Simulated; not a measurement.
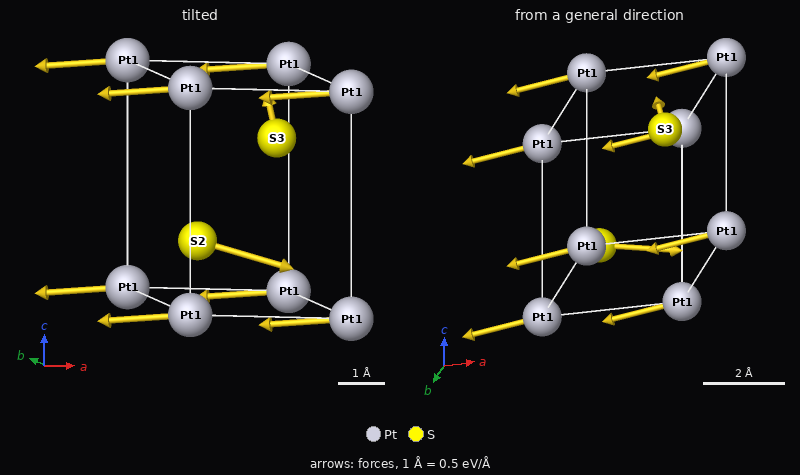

Drawn in the spheres-only manner and seen slightly off an axis and from a general direction. The simulation cell is outlined; an atom on or near a face, edge or corner is repeated at each equivalent position. The arrows are the computed forces on the atoms.

System: PtS₂. Run with an electronic-structure code, DFT PBE, scalar-relativistic, plane waves, PAW and these settings: E_cut = 420 eV, the zone sampled with 12×12×8 points, Gaussian smearing of 0.05 eV, no spin polarisation.

Q: Could this be the end point of a relaxation?

A: No. The atoms still feel forces of up to about 0.91 eV/Å, far above a usual threshold of 0.01 to 0.03 eV/Å.

Q: How big are the forces on each element on average?

A: Mean magnitudes: about Pt 0.82 eV/Å, S 0.62 eV/Å.

Starting structure: a structure as deposited in the Crystallography Open Database. The cell was then strained or its atoms displaced on purpose. It was the input of a calculation with the program.

Cost: the PBE single point behind this (3 atoms in its input) took 24 s on one thread of Intel Xeon 6975P-C (Granite Rapids), with a peak memory of 0.84 GiB. The host was shared, so the time is rough. The program was a development build.
